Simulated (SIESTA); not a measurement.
# Energy of HfC along an even scaling of the cell

System: HfC (Fm-3m, 2 atoms in the cell).
Method: Kohn-Sham DFT of a periodic cell, PBEsol, PseudoDojo 0.4 standard, converted to PSML, no spin polarisation (SIESTA 5.4.2).

The 7 runs differ only in the geometry, by an even scaling of the cell at fixed fractional positions. The structure derives from an entry of the Crystallography Open Database.

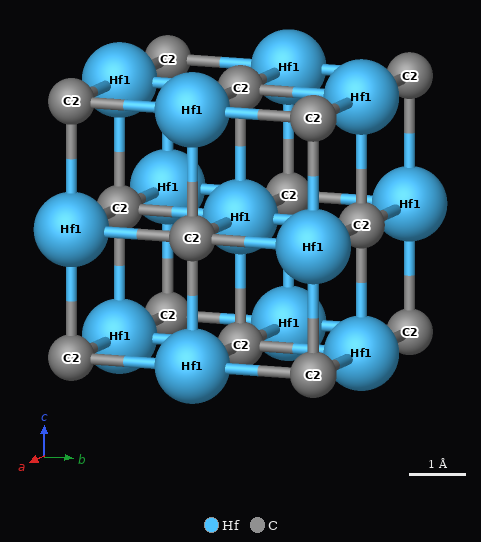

Figure 1. The structure of run 4 (ball-and-stick view of the cell 4 times as large as that of the calculation, set on its symmetry axes, seen slightly off an axis; atoms are numbered from 1 in the order of the input). An atom can appear more than once, as a periodic image.

**Input of run 4**
```
SystemName                      HfC
SystemLabel                     HfC
NumberOfSpecies                 2
NumberOfAtoms                   2
%block ChemicalSpeciesLabel
  1  72 Hf
  2   6 C
%endblock ChemicalSpeciesLabel

LatticeConstant                 1.0 Ang
%block LatticeVectors
     0.0000000000     2.3250000000     2.3250000000
     2.3250000000     0.0000000000     2.3250000000
     2.3250000000     2.3250000000     0.0000000000
%endblock LatticeVectors
AtomicCoordinatesFormat         Fractional
%block AtomicCoordinatesAndAtomicSpecies
     0.5000000000     0.5000000000     0.5000000000  1  Hf
     0.0000000000     0.0000000000     0.0000000000  2  C
%endblock AtomicCoordinatesAndAtomicSpecies

%block kgrid.MonkhorstPack
   10   0   0  0.0
    0  10   0  0.0
    0   0  10  0.0
%endblock kgrid.MonkhorstPack
XC.Functional                   GGA
XC.Authors                      PBEsol
PAO.BasisSize                   DZP
PAO.EnergyShift                 0.003 Ry
Mesh.Cutoff                     800 Ry
OccupationFunction              FD
ElectronicTemperature           0.05 eV
MaxSCFIterations                120
SCF.MustConverge                false
SCF.Mixer.Method                Pulay
SCF.Mixer.Weight                0.25
SCF.Mixer.History               8
SCF.DM.Tolerance                5.0e-05
SCF.H.Tolerance                 1.0e-03 eV
WriteForces                     true
Charge.Mulliken                 end
%block PAO.Basis
  Hf 5
  n=5 0 2
    3.241 0.000
  n=6 0 2
    8.114 0.000
  n=5 1 2
    3.929 0.000
  n=6 1 1
    8.114
  n=5 2 2
    7.842 0.000
%endblock PAO.Basis
```

Command:
```bash
siesta < HfC.fdf > HfC.out 2>&1
```

Run 5 differs from it as follows:
```diff
-     0.0000000000     2.3250000000     2.3250000000
-     2.3250000000     0.0000000000     2.3250000000
-     2.3250000000     2.3250000000     0.0000000000
+     0.0000000000     2.3403977997     2.3403977997
+     2.3403977997     0.0000000000     2.3403977997
+     2.3403977997     2.3403977997     0.0000000000
```

**Results, with one run withheld**

```csv
run,volume per atom (Å³),"free energy per atom, from the lowest run given (meV)",pressure (GPa)
1,11.814,22.09,12.94
2,12.065,6.55,6.96
3,12.317,0.00,1.46
4,12.568,1.80,−3.57
5,12.819,?,?
6,13.071,27.12,−12.28
7,13.322,49.41,−16.09
```

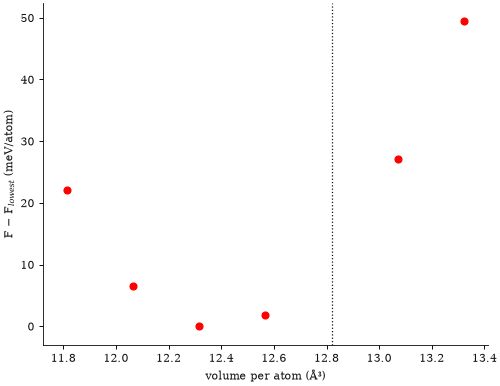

Figure 2. Free energy per atom of the runs given; the dotted line marks run 5.

Estimate the energy of run 5 from the others.

A cubic polynomial in V^(−2/3) (the Birch–Murnaghan form), fitted to the 6 runs given, misses them by at most 0.03 meV per atom. With x = V^(−2/3) − 0.18559 Å⁻², it reads F = 0.64156 − 1524.2 x + 6.3063e+05 x² − 5.795e+05 x³ (meV per atom). At run 5 it gives 11.01 meV per atom, and the run itself gives 11.04. The slope of the fit gives a pressure −dF/dV of −8.14 GPa there, and the run prints −8.13 GPa. The fit has its minimum at 12.386 Å³ per atom, where V d²F/dV² gives 252 GPa: the bulk modulus at this level, since symmetry fixes the shape and the positions.

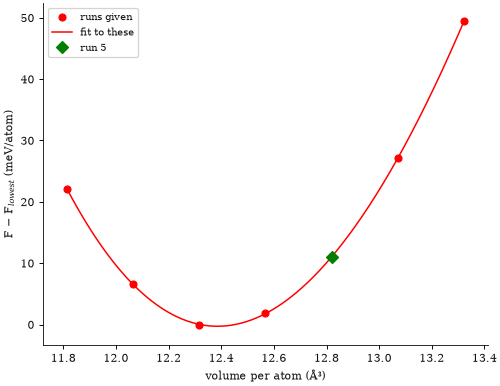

Figure 3. The fit and the withheld run.

**Some lines of the output (run 5)**
```
[...]
outcell: Cell volume (Ang**3)        :     25.6389
stepf: Fermi-Dirac step function
siesta: Etot    =     -1693.683810
siesta: FreeEng =     -1693.684866
        iscf     Eharris(eV)        E_KS(eV)     FreeEng(eV)     dDmax    Ef(eV) dHmax(eV)
siesta: E_KS(eV) =            -1699.1704
siesta: E_KS - E_eggbox =     -1699.1704
siesta: Etot    =     -1699.170360
siesta: FreeEng =     -1699.173087
siesta:         Fermi =      -5.989098
siesta: Cell volume =         25.638879 Ang**3
    Orbital volume contribution        =           2.126572 eV
```

Notes: Points of doubt noted for this run: mulliken charges mean little with such far-reaching orbitals. Spin–orbit coupling is left out, which matters for Hf. With a small basis of atomic orbitals these values can differ much from converged plane-wave results.

Timing: 7 timed runs behind this (PBEsol single point; inputs of 2 atoms) took 61 to 75 s of wall time each (median 63 s), on one thread of Arm Neoverse V2. The hosts were shared with other jobs, which can slow a run.
